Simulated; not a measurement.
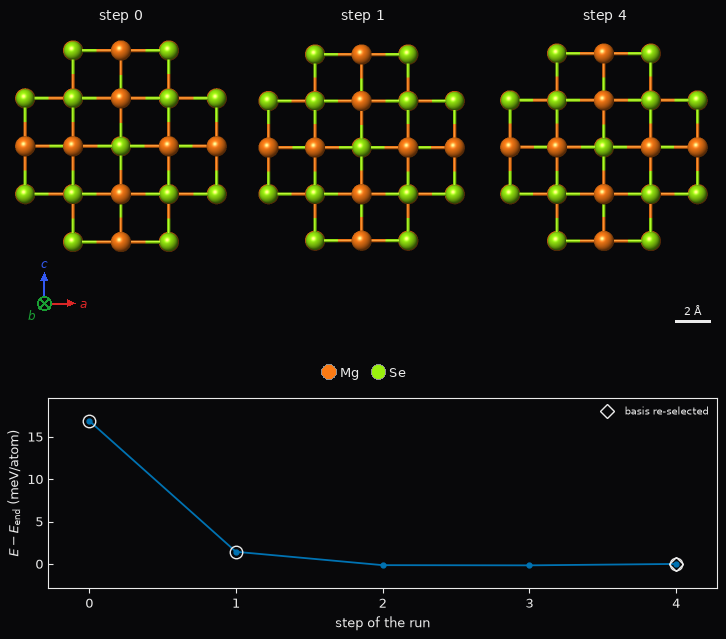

Frames of a relaxation of crystalline MgSe (built on the measured structure type), marked on the history of the run. The picture is a ball-and-stick view of the conventional cell (4 times the calculation's cell), seen along the b axis. Lengths and directions refer to the drawn axes.

These are results of DFT, LDA, plane waves, PAW, not measurements.

Input
```yaml
crystal:
  lattice:
    - [0.0, 2.7544736808, 2.7544736808]
    - [2.7544736808, 0.0, 2.7544736808]
    - [2.7544736808, 2.7544736808, 0.0]
  atoms:
    - { symbol: Mg, position: [0.0, 0.0, 0.0] }
    - { symbol: Se, position: [0.5, 0.5, 0.5] }
kpoints:
  mp_grid: { grid: [8, 8, 8] }
hamiltonian:
  xc: lda
scf:
  occupations: { method: fermi_dirac, width: 0.02 }
relax:
  f_tol: 0.005
  cell: {}
```

Run as
```bash
dft run input.yaml --threads 2 --pin off --max-ram 2211MiB --backend cpu --events-out ev --progress --plain --runs-dir out
```

Q: What happens along the run?

A: No atom moves by more than 0.005 Å relative to the cell. Cell: a = b = c 5.509 → 5.392 Å (−2.1 %). Volume −6.3 %. Among the contacts that change: Mg1–Se2 2.754 → 2.696 Å. The space group stays Fm-3m (No. 225). The energy falls by 16.9 meV per atom in 3 accepted moves (4 points after the start). All forces vanish by symmetry, so only the cell relaxes. The pressure goes from −3.91 to 0.00 GPa. At 1 point the geometry stayed and the basis and grid were re-selected for the new cell (energy shift of 0.2 meV per atom at most each time). Energy changes below include the shifts from bases selected anew. From step 0 to 1: volume −8.1 %, energy −15.4 meV per atom. From step 1 to 4: volume +2.0 %, energy −1.4 meV per atom.

```json
{"step": "0", "E − E(0), meV/atom": "0.00", "pressure, GPa": "-3.91", "volume, Å³/atom": "20.899", "note": ""}
{"step": "1", "E − E(0), meV/atom": "-15.44", "pressure, GPa": "1.41", "volume, Å³/atom": "19.209", "note": ""}
{"step": "2", "E − E(0), meV/atom": "-17.02", "pressure, GPa": "-0.14", "volume, Å³/atom": "19.630", "note": ""}
{"step": "3", "E − E(0), meV/atom": "-17.04", "pressure, GPa": "0.00", "volume, Å³/atom": "19.591", "note": ""}
{"step": "4", "E − E(0), meV/atom": "-16.88", "pressure, GPa": "0.00", "volume, Å³/atom": "19.591", "note": "same geometry, new basis"}
```

The LDA relaxation behind this (2 atoms in its input) needed 5.2 s on 2 threads of Arm Neoverse N1. The host was shared, and the program was a development build.
